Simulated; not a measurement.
Single-point calculation of Ir

Ir (Immm, 1 atom in the cell), computed with DFT PBE, scalar-relativistic, plane waves, PAW, no spin polarisation.

The structure derives from an entry of the Crystallography Open Database. It belongs to a series of runs on one base structure; here: strain +0.0075 x Voigt [0, 0, 0, 0, 0, 1], atoms carried along. Figures and captions count atoms from 1; the log counts them from 0 in places.

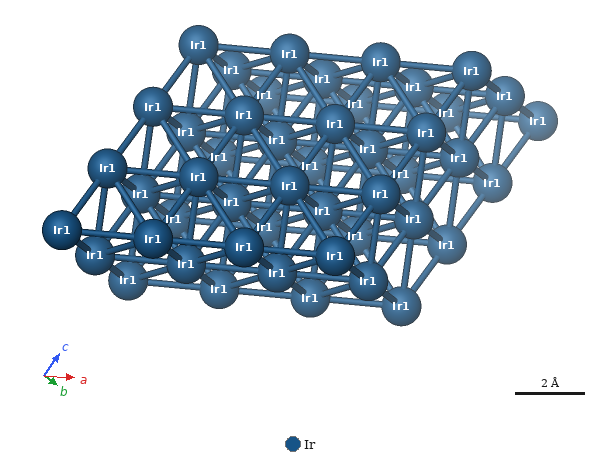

Figure 1. The input geometry (ball-and-stick view of the reduced cell, repeated 3 × 2 × 3, seen at an oblique angle; atoms are numbered from 1 in the order of the input). An atom can appear more than once, as a periodic image. Near neighbours in the periodic cell (some may lie outside the picture): Ir has 12 Ir at 2.70 to 2.73 Å.

**Key numbers**

```json
{"quantity": "outcome", "value": "converged"}
{"quantity": "space group (tolerance 0.01 Å)", "value": "Immm (71)"}
{"quantity": "electrons treated", "value": "17"}
{"quantity": "free energy", "value": "−11935.3016 eV"}
{"quantity": "Fermi energy", "value": "25.795 eV"}
{"quantity": "gap on the k-point mesh", "value": "none (metallic)"}
{"quantity": "pressure", "value": "9.16 GPa"}
{"quantity": "largest force (length of the vector)", "value": "under 0.001 eV/Å"}
{"quantity": "hardware", "value": "1 thread of Intel Xeon @ 2.50GHz (Skylake/Cascade Lake), 189 GiB of memory available, shared host"}
{"quantity": "wall time", "value": "40 s"}
{"quantity": "peak memory", "value": "0.55 GiB"}
```

**Notes**

Spin–orbit coupling is left out, which matters for Ir. The cell is under a pressure of 9.2 GPa at this level, so it is not at its volume of zero pressure.

**Input file**
```yaml
crystal:
  lattice:
    - [0.007198875, 1.9197, 1.9197]
    - [1.9197, 0.007198875, 1.9197]
    - [1.926898875, 1.926898875, 0.0]
  atoms:
    - { symbol: Ir, position: [0.0, 0.0, 0.0] }
basis:
  ecutwfc: 420
kpoints:
  mp_grid: { grid: [22, 22, 22] }
hamiltonian:
  xc: pbe
scf:
  occupations: { method: gaussian, width: 0.15 }
output:
  forces: true
  stress: true
  eigenvalues: true
  write_density: true
  write_potential: true
  elf: true
  volumetric_format: npy
```

Launched with:
```bash
dft run input.yaml --threads 1 --pin off --max-ram 2560MiB --backend cpu --events-out ev --progress --plain --runs-dir out
```

**The program's output**
```
Engine: dft, x86_64-unknown-linux-gnu
Pseudopotentials: kind: paw
Pseudopotential: Ir, paw, valence charge 17, recommended cutoff 420 eV (normal), Ir.paw
Functional definition: PBE
  parameter kappa = 0.804
  parameter beta = 0.06672455060314922
  exchange = pbe_x(kappa = kappa, mu = beta*pi^2/3)
  correlation = pbe_c(beta = beta)
Crystal: 1 atoms, lattice volume = 14.149 Å³
Basis set: ecut = 420 eV, 283 PW (Γ), exchange–correlation on 40×40×40 points (8 copies of the dense FFT grid, shifted against one another)
Bands: 13, of which v1, the nominal top of the filled ones, is band 9 counted from 1 (8 counted from 0)
Symmetry: 8 space group operations
Space group: Immm (ITA 71), of the structure as read, at distance tolerance 2.4e-5 Å
k-points: 1530 of 10648
Non-local potential: Ir, projectors of the file, l = 0: 3, l = 1: 2, l = 2: 2, l = 3: 1
PAW form: soft (Blöchl's): semilocal exchange-correlation on the pseudo side does not see the compensation charge
PAW one-centre angular grid: Ir, 590 points (default); XC on 64 Gauss nodes
Initial density: superposition of atomic densities (neutral atoms: chi_scale 0, normalization atom), corrected by the library's trained network
Initial wavefunctions: pseudopotential atomic-orbital guess
Functional: x = pbe(κ = 0.804, μ = 0.2195149727645171), c = pbe(β = 0.06672455060314922)
SCF iter   1: F=—  HF=-11935.300608 eV  |F-HF|=—  |Δ(HF+E_count)|=         —  Δρ=4.00e-3  dr2=3.20e-4  ethr=1.77e-3  ⟨swp⟩=5.0  Hψ=96284  notcnv=0
preconditioner: auto → none  [metal: Δε(μ)=0.003 eV  Ē_g=14.220 eV  σ=0.150 eV  W_gap=0.01  n_scr=0 (ndim 8)  ℏωp=29.6 eV  f_vac=0.000  D(μ)=1.09/eV (n_scr^D=14)]
SCF iter   2: F=—  HF=-11935.301265 eV  |F-HF|=—  |Δ(HF+E_count)|=   6.57e-4  Δρ=2.07e-3  dr2=8.68e-5  ethr=1.88e-6  ⟨swp⟩=2.2  Hψ=40375  notcnv=0
SCF iter   3: F=—  HF=-11935.301561 eV  |F-HF|=—  |Δ(HF+E_count)|=   2.96e-4  Δρ=4.76e-4  dr2=2.73e-5  ethr=5.10e-7  ⟨swp⟩=2.0  Hψ=26497  notcnv=0
SCF iter   4: F=—  HF=-11935.301554 eV  |F-HF|=—  |Δ(HF+E_count)|=   6.47e-6  Δρ=9.35e-5  dr2=9.81e-7  ethr=1.60e-7  ⟨swp⟩=2.4  Hψ=27586  notcnv=0
iter 5 did not close the SCF: its close was put off for the readings that it lacked (scf_convergence_deferred on its scf_iter line)
SCF iter   5: F=-11935.301554 eV  HF=-11935.301554 eV  |F-HF|=2.39e-8  |Δ(HF+E_count)|=   2.81e-7  Δρ=2.74e-5  dr2=5.81e-8  ethr=5.77e-9  ⟨swp⟩=2.4  Hψ=25510  notcnv=0
SCF iter   6: F=-11935.301554 eV  HF=-11935.301554 eV  |F-HF|=5.46e-12  |Δ(HF+E_count)|=   1.11e-8  Δρ=8.63e-7  dr2=3.55e-11  ethr=3.42e-10  ⟨swp⟩=6.0  Hψ=102255  notcnv=0
SCF 1 converged in 6 iterations: F = -11935.301554 eV  dr2 = 3.55e-11
  greatest PAW one-centre occupation: 1.000 electrons in one spin orbital (limit 2), on the Ir atom at site 0 (counted from 0), in its partial waves of l = 0
```

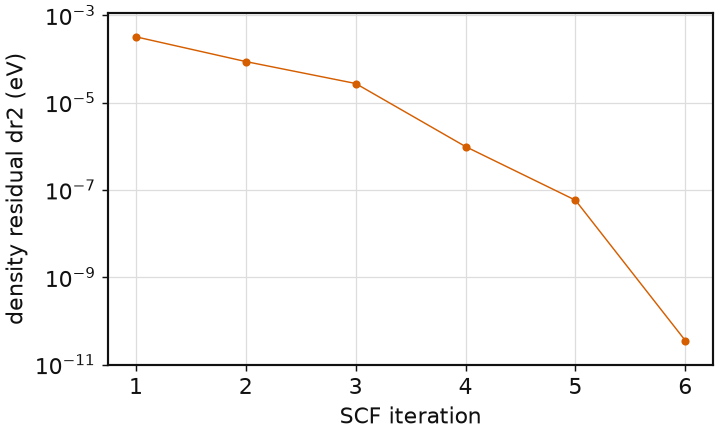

Figure 2. Convergence of the self-consistent field: density residual dr2 against the SCF iteration. The residual falls at every step.

```
SCF converged after 6 iterations
Free energy (F): -11935.301554 eV
Harris-Foulkes:  -11935.301554 eV  (|F-HF|=5.46e-12)
Internal energy: -11935.289301 eV  (E = F + TS)
E sigma→0 (E₀):  -11935.295427 eV
Entropy (-TS):   -0.012253 eV (-12.253 meV/atom)
Fermi energy:    25.795354 eV
--- Per-component energies (eV) ---
  E_band       = -82.465128
  E_kinetic    = 623.536848
  E_local      = -1063.761057  (includes V_loc(G=0)·N_el)
  E_nonlocal   = 72.594492
  E_hartree    = 408.775234
  E_xc         = -268.259653
  E_vxc        = -300.495986  (∫ρ·V_xc dr)
  E_paw        = -9223.428814  (= ΣΔE_a)
  E_vpaw       = -231.890088  (= ΣTr[D̂ρ^β])
  E_aug_tail   = 0.000054  (compensation charges beyond the density's cutoff)
  E_ewald      = -2484.746405
  E_smearing   = -0.012253  (= −TS)
  E_closure    = 0.000000  (closes the sum)
  Σ components = -11935.301554   (vs F -11935.301554, Δ=0.00e0)
--- Forces (eV/Å), atoms counted from 1 ---
  atom   1  Ir     0.00000000     0.00000000    -0.00000000
  max |Σ_I F_I| component: 2.47e-32 eV/Å
--- Stress (GPa, compression-positive) ---
        9.171660      -2.105576      -0.000000
       -2.105576       9.171660      -0.000000
       -0.000000      -0.000000       9.128593
  P = ⅓ Tr σ = 9.1573 GPa (91.573 kbar)
--- Band table (eV; the first three rows and the last of 1530) ---
  k-point 0: bands = ["-67.0517", "-23.5385", "-23.5352", "-23.5318", "14.6990", "21.8755", "21.9317", "21.9924", "24.6277", "24.6281", "39.4252", "44.8211", "44.9375"]
  k-point 1: bands = ["-67.0503", "-23.5540", "-23.5383", "-23.5340", "14.7913", "21.8393", "21.9570", "22.0325", "24.6020", "24.6021", "39.5852", "44.4101", "45.0572"]
  k-point 2: bands = ["-67.0465", "-23.6019", "-23.5448", "-23.5407", "15.0619", "21.7099", "22.0583", "22.1426", "24.5384", "24.5391", "40.0399", "43.4126", "45.5091"]
  k-point 1529: bands = ["-66.9638", "-24.2804", "-23.8349", "-23.8213", "17.8995", "18.4750", "26.6995", "27.3137", "27.3177", "27.4972", "36.3571", "37.1638", "37.4412"]
```

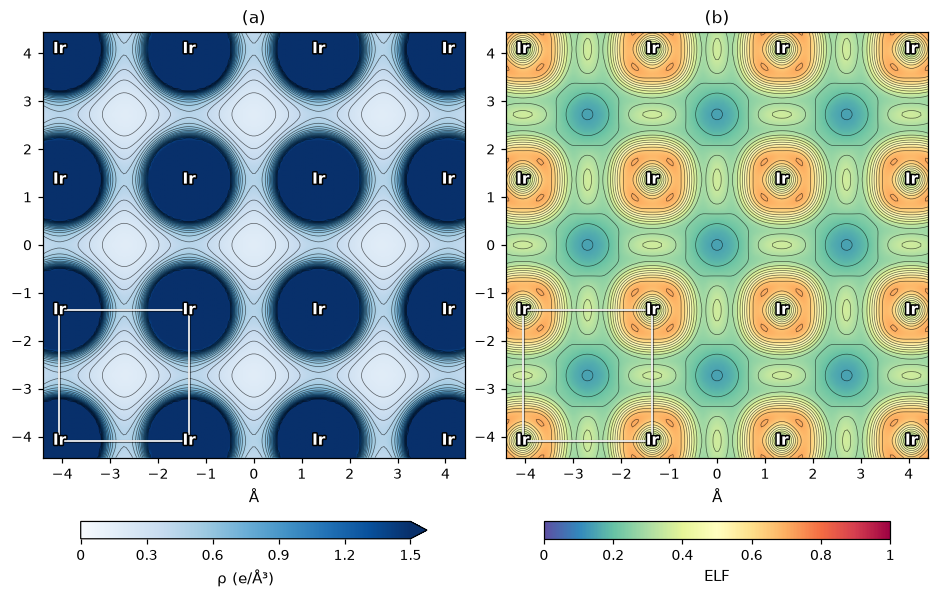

Figure 3. (a) valence charge density (pseudo); (b) electron localisation function on the (001) plane of the conventional cell. Atoms in the plane: Ir. Away from the nuclei the density in this plane falls to 0.17 e/Å³ at its lowest. The strong features right at Ir lie inside the PAW spheres (semicore, d or f shells) and say nothing about bonding. In a PAW calculation such maps are meaningful between the atoms, not at the nuclei.

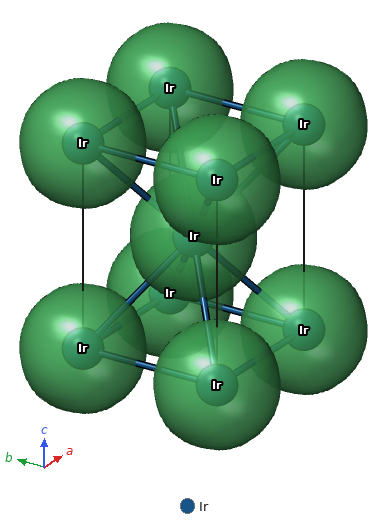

Figure 4. Isosurface of the valence charge density (pseudo) at 0.6 e/Å³ (green), seen at an oblique angle. Sticks mark near contacts. The outline is the cell set on symmetry axes. At this value the density breaks into separate islands; it holds about 80 % of the electrons treated as valence (semicore included). It is pinched off along the Ir–Ir (2.70 Å) contacts. On the grid the lowest density along these lines, outside the cores, is 0.46 e/Å³ (Ir–Ir, 2.70 Å).
